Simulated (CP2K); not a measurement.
# HfB (Fm-3m) in CP2K: reference runs, part 2 of 3

CP2K 2026.2. Earlier steps stand in the parts before.

### Step 4. Single point, PBEsol, 12.08 Å³/atom (volume scaled by 0.98)

The input, hfb_eos.inp:

```
&GLOBAL
  PROJECT hfb_eos
  RUN_TYPE ENERGY_FORCE
  PRINT_LEVEL LOW
&END GLOBAL
&FORCE_EVAL
  METHOD QS
  STRESS_TENSOR ANALYTICAL
  &DFT
    BASIS_SET_FILE_NAME BASIS_MOLOPT_UZH
    POTENTIAL_FILE_NAME POTENTIAL_UZH
    WFN_RESTART_FILE_NAME previous-RESTART.kp
    &MGRID
      CUTOFF 450
      REL_CUTOFF 60
      NGRIDS 5
    &END MGRID
    &QS
      METHOD GPW
      EPS_DEFAULT 1.0E-10
    &END QS
    &KPOINTS
      SCHEME MONKHORST-PACK 10 10 10
      GAMMA_CENTERED T
      SYMMETRY T
      SYMMETRY_BACKEND SPGLIB
    &END KPOINTS
    &SCF
      SCF_GUESS RESTART
      EPS_SCF 1.0E-6
      MAX_SCF 100
      ADDED_MOS 13
      CHOLESKY OFF
      EPS_EIGVAL 1.0E-7
      &DIAGONALIZATION ON
        ALGORITHM STANDARD
      &END DIAGONALIZATION
      &MIXING ON
        METHOD BROYDEN_MIXING
        ALPHA 0.4
        BETA 1.5
        NBUFFER 8
      &END MIXING
      &SMEAR ON
        METHOD FERMI_DIRAC
        ELECTRONIC_TEMPERATURE [K] 580.226
      &END SMEAR
    &END SCF
    &XC
      &XC_FUNCTIONAL
        &GGA_X_PBE_SOL
        &END GGA_X_PBE_SOL
        &GGA_C_PBE_SOL
        &END GGA_C_PBE_SOL
      &END XC_FUNCTIONAL
    &END XC
    &PRINT
      &KPOINTS ON
      &END KPOINTS
      &MULLIKEN ON
      &END MULLIKEN
      &MO ON
        ENERGIES T
        OCCUPATION_NUMBERS T
        &EACH
          QS_SCF 0
        &END EACH
        ADD_LAST NUMERIC
      &END MO
    &END PRINT
  &END DFT
  &SUBSYS
    &CELL
      A 3.2449076126 0.0000000000 0.0000000000
      B 1.6224538062 2.8101724254 0.0000000000
      C 1.6224538062 0.9367241418 2.6494559711
      PERIODIC XYZ
    &END CELL
    &COORD
      Hf  3.2449076125 1.8734482836 1.3247279856
      B   0.0000000000 0.0000000000 0.0000000000
    &END COORD
    &KIND Hf
      BASIS_SET TZVP-MOLOPT-PBE-GTH-q12
      POTENTIAL GTH-PBE-q12
    &END KIND
    &KIND B
      BASIS_SET TZVP-MOLOPT-PBE-GTH-q3
      POTENTIAL GTH-PBE-q3
    &END KIND
    &PRINT
      &ATOMIC_COORDINATES ON
      &END ATOMIC_COORDINATES
      &CELL ON
      &END CELL
      &SYMMETRY ON
      &END SYMMETRY
    &END PRINT
  &END SUBSYS
  &PRINT
    &FORCES ON
    &END FORCES
    &STRESS_TENSOR ON
    &END STRESS_TENSOR
  &END PRINT
&END FORCE_EVAL
```

Potentials or basis: POTENTIAL_UZH Hf GTH-PBE-q12, B GTH-PBE-q3; TZVP-MOLOPT-PBE-GTH basis.

Launch:

```sh
$ OMP_NUM_THREADS=1 cp2k.psmp -i hfb_eos.inp -o hfb_eos.out
```

hfb_eos.out:

```text

 CP2K| version string:                                       CP2K version 2026.2
 CP2K| Input file name                                               hfb_eos.inp

 GLOBAL| Force Environment number                                              1
 GLOBAL| Basis set file name                                    BASIS_MOLOPT_UZH
 GLOBAL| Potential file name                                       POTENTIAL_UZH
 GLOBAL| MM Potential file name                                     MM_POTENTIAL
 GLOBAL| Coordinate file name                                      __STD_INPUT__
 GLOBAL| Method name                                                        CP2K
 GLOBAL| Project name                                                    hfb_eos
 GLOBAL| Run type                                                   ENERGY_FORCE
 GLOBAL| FFT library                                                       FFTW3
[... 8 lines left out ...]
 GLOBAL| CPU model name                                                  UNKNOWN

 CELL| Volume [angstrom^3]:                                            24.159726
 CELL| Vector a [angstrom]:       3.245     0.000     0.000   |a| =     3.244908
 CELL| Vector b [angstrom]:       1.622     2.810     0.000   |b| =     3.244908
[... 566 lines left out ...]

 !-----------------------------------------------------------------------------!

 ENERGY| Total FORCE_EVAL ( QS ) energy [hartree]            -52.068158287565375

 FORCES| Atomic forces [hartree/bohr]
 FORCES|   Atom     x               y               z               |f|
 FORCES|      1 -2.82994284E-10 -1.74449029E-10 -1.40014892E-09   1.43907443E-09
 FORCES|      2  1.00138588E-09  5.94791882E-10  3.18889333E-09   3.39493619E-09
 FORCES| Sum     7.18391593E-10  4.20342854E-10  1.78874442E-09
 FORCES| Total atomic force                                       1.97291186E-09

 STRESS| Analytical stress tensor [bar]
 STRESS|                        x                   y                   z
 STRESS|      x        3.04873678737E+05  -6.21093443423E-01  -4.22136614601E-01
 STRESS|      y       -6.21093443423E-01   3.04874117368E+05   1.97357151488E-01
 STRESS|      z       -4.22136614601E-01   1.97357151488E-01   3.04874227482E+05
 STRESS| 1/3 Trace                                             3.04874007862E+05
 STRESS| Determinant                                           2.83374782667E+16

 STRESS| Eigenvectors and eigenvalues of the analytical stress tensor [bar]
 STRESS|                        1                   2                   3
 STRESS| Eigenvalues   3.04873181942E+05   3.04874001810E+05   3.04874839835E+05
 STRESS|      x           0.831189611272      0.136871608165     -0.538878458459
 STRESS|      y           0.501033489361     -0.604546283502      0.619265075426
 STRESS|      z           0.241017162567      0.784722851702      0.571069849813
```

Run time: 1.9 min. Hardware: 1 thread of Arm Neoverse V2, shared host; peak memory 0.32 GiB.

What came out:

```
Free energy            : -1416.8466 eV
Pressure               : 30.5 GPa
Band gap on the k mesh : none (metal or under the smearing width)
Mulliken charges       : Hf -0.44; B +0.44 e
```

Caveat: Mulliken charges move with the basis; the potentials were made for another functional, which shifts forces and pressure; the basis of atomic orbitals isn't converged, which shifts pressures, moduli and gaps.

### Step 5. Single point, PBEsol, 12.57 Å³/atom (volume scaled by 1.02)

Edit hfb_eos.inp of step 4 so:

```diff
@@ -73,5 +73,5 @@
     &CELL
-      A 3.2449076126 0.0000000000 0.0000000000
-      B 1.6224538062 2.8101724254 0.0000000000
-      C 1.6224538062 0.9367241418 2.6494559711
+      A 3.2884686174 0.0000000000 0.0000000000
+      B 1.6442343087 2.8478973622 0.0000000000
+      C 1.6442343087 0.9492991208 2.6850233826
       PERIODIC XYZ
@@ -79,3 +79,3 @@
     &COORD
-      Hf  3.2449076125 1.8734482836 1.3247279856
+      Hf  3.2884686174 1.8985982415 1.3425116913
       B   0.0000000000 0.0000000000 0.0000000000
```

Launch:

```sh
$ OMP_NUM_THREADS=1 cp2k.psmp -i hfb_eos.inp -o hfb_eos.out
```

It took 95 s on 1 thread of Arm Neoverse V2, shared host; peak memory 0.31 GiB.

The run converged. Its results:

```
Free energy            : -1417.0003 eV
Pressure               : 19.8 GPa
Band gap on the k mesh : none (metal or under the smearing width)
Mulliken charges       : Hf -0.38; B +0.38 e
```

Caveat: Mulliken charges move with the basis; the potentials were made for another functional, which shifts forces and pressure; the basis of atomic orbitals isn't converged, which shifts pressures, moduli and gaps.

### Step 6. Single point, PBEsol, 11.83 Å³/atom (volume scaled by 0.96)

Edit hfb_eos.inp of step 5 so:

```diff
@@ -73,5 +73,5 @@
     &CELL
-      A 3.2884686174 0.0000000000 0.0000000000
-      B 1.6442343087 2.8478973622 0.0000000000
-      C 1.6442343087 0.9492991208 2.6850233826
+      A 3.2226815204 0.0000000000 0.0000000000
+      B 1.6113407602 2.7909240650 0.0000000000
+      C 1.6113407602 0.9303080217 2.6313084429
       PERIODIC XYZ
@@ -79,3 +79,3 @@
     &COORD
-      Hf  3.2884686174 1.8985982415 1.3425116913
+      Hf  3.2226815204 1.8606160434 1.3156542214
       B   0.0000000000 0.0000000000 0.0000000000
```

Potentials or basis: POTENTIAL_UZH Hf GTH-PBE-q12, B GTH-PBE-q3; TZVP-MOLOPT-PBE-GTH basis.

Launch:

```sh
$ OMP_NUM_THREADS=1 cp2k.psmp -i hfb_eos.inp -o hfb_eos.out
```

Wall time 1.8 min (1 thread of Arm Neoverse V2, shared host); peak memory 0.32 GiB.

Results (log left out):

| Property | Result |
| --- | --- |
| Free energy | -1416.7435 eV |
| Pressure | 36.6 GPa |
| Band gap on the k mesh | none (metal or under the smearing width) |
| Mulliken charges | Hf -0.46; B +0.46 e |

Caveat: Mulliken charges move with the basis; the potentials were made for another functional, which shifts forces and pressure; the basis of atomic orbitals isn't converged, which shifts pressures, moduli and gaps.

### Step 7. Single point, PBEsol, 12.82 Å³/atom (volume scaled by 1.04)

Edit hfb_eos.inp of step 6 so:

```diff
@@ -73,5 +73,5 @@
     &CELL
-      A 3.2226815204 0.0000000000 0.0000000000
-      B 1.6113407602 2.7909240650 0.0000000000
-      C 1.6113407602 0.9303080217 2.6313084429
+      A 3.3098229081 0.0000000000 0.0000000000
+      B 1.6549114540 2.8663907204 0.0000000000
+      C 1.6549114540 0.9554635735 2.7024590880
       PERIODIC XYZ
@@ -79,3 +79,3 @@
     &COORD
-      Hf  3.2226815204 1.8606160434 1.3156542214
+      Hf  3.3098229081 1.9109271469 1.3512295440
       B   0.0000000000 0.0000000000 0.0000000000
```

Launch:

```sh
$ OMP_NUM_THREADS=1 cp2k.psmp -i hfb_eos.inp -o hfb_eos.out
```

Run time: 89 s. Hardware: 1 thread of Arm Neoverse V2, shared host; peak memory 0.31 GiB.

Results (log left out):

| Property | Result |
| --- | --- |
| Free energy | -1417.0537 eV |
| Pressure | 15.1 GPa |
| Band gap on the k mesh | none (metal or under the smearing width) |
| Mulliken charges | Hf -0.36; B +0.36 e |

Caveat: Mulliken charges move with the basis; the potentials were made for another functional, which shifts forces and pressure; the basis of atomic orbitals isn't converged, which shifts pressures, moduli and gaps.

### Step 8. Single point, PBEsol, 11.59 Å³/atom (volume scaled by 0.94)

Edit hfb_eos.inp of step 7 so:

```diff
@@ -73,5 +73,5 @@
     &CELL
-      A 3.3098229081 0.0000000000 0.0000000000
-      B 1.6549114540 2.8663907204 0.0000000000
-      C 1.6549114540 0.9554635735 2.7024590880
+      A 3.2001445487 0.0000000000 0.0000000000
+      B 1.6000722743 2.7714064749 0.0000000000
+      C 1.6000722743 0.9238021583 2.6129070825
       PERIODIC XYZ
@@ -79,3 +79,3 @@
     &COORD
-      Hf  3.3098229081 1.9109271469 1.3512295440
+      Hf  3.2001445486 1.8476043166 1.3064535413
       B   0.0000000000 0.0000000000 0.0000000000
```

Launch:

```sh
$ OMP_NUM_THREADS=1 cp2k.psmp -i hfb_eos.inp -o hfb_eos.out
```

Wall time 93 s (1 thread of Arm Neoverse V2, shared host); peak memory 0.32 GiB.

The run converged. Its results:

- Free energy: -1416.6206 eV
- Pressure: 43.3 GPa
- Band gap on the k mesh: none (metal or under the smearing width)
- Mulliken charges: Hf -0.49; B +0.49 e

Caveat: Mulliken charges move with the basis; the potentials were made for another functional, which shifts forces and pressure; the basis of atomic orbitals isn't converged, which shifts pressures, moduli and gaps.

### Step 9. Single point, PBEsol, 13.07 Å³/atom (volume scaled by 1.06)

Edit hfb_eos.inp of step 8 so:

```diff
@@ -73,5 +73,5 @@
     &CELL
-      A 3.2001445487 0.0000000000 0.0000000000
-      B 1.6000722743 2.7714064749 0.0000000000
-      C 1.6000722743 0.9238021583 2.6129070825
+      A 3.3309051511 0.0000000000 0.0000000000
+      B 1.6654525755 2.8846484784 0.0000000000
+      C 1.6654525755 0.9615494928 2.7196726673
       PERIODIC XYZ
@@ -79,3 +79,3 @@
     &COORD
-      Hf  3.2001445486 1.8476043166 1.3064535413
+      Hf  3.3309051511 1.9230989856 1.3598363336
       B   0.0000000000 0.0000000000 0.0000000000
```

Potentials or basis: POTENTIAL_UZH Hf GTH-PBE-q12, B GTH-PBE-q3; TZVP-MOLOPT-PBE-GTH basis.

Launch:

```sh
$ OMP_NUM_THREADS=1 cp2k.psmp -i hfb_eos.inp -o hfb_eos.out
```

Run time: 84 s. Hardware: 1 thread of Arm Neoverse V2, shared host; peak memory 0.31 GiB.

It converged, with:

| Item | Value |
| --- | --- |
| Free energy | -1417.0934 eV |
| Pressure | 10.8 GPa |
| Band gap on the k mesh | none (metal or under the smearing width) |
| Mulliken charges | Hf -0.33; B +0.33 e |

Caveat: Mulliken charges move with the basis; the potentials were made for another functional, which shifts forces and pressure; the basis of atomic orbitals isn't converged, which shifts pressures, moduli and gaps.

### Step 10. Equation of state, PBEsol

Potentials or basis: POTENTIAL_UZH Hf GTH-PBE-q12, B GTH-PBE-q3; TZVP-MOLOPT-PBE-GTH basis.

This step only gathers the single runs of the series.

What came out:

* Equilibrium volume: 13.80 Å³/atom (rough: see the caveat)
* Bulk modulus: 177 GPa (rough)

Energy against volume, from the lowest point:
| volume (Å³/atom) | energy (meV/atom) |
| --- | --- |
| 11.587 | 236.39 |
| 11.833 | 174.95 |
| 12.080 | 123.39 |
| 12.326 | 80.86 |
| 12.573 | 46.57 |
| 12.819 | 19.83 |
| 13.066 | 0.00 |

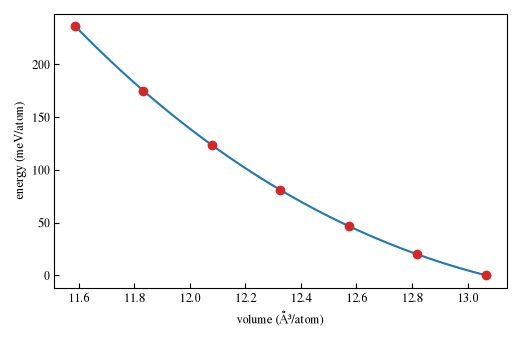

E(V) and its fit.

Caveat: the minimum lies outside the volumes run; the potentials were made for another functional, which shifts forces and pressure; the basis of atomic orbitals isn't converged, which shifts pressures, moduli and gaps. Spin-orbit coupling is left out, which matters for the levels of Hf.

[end of part 2 of 3]
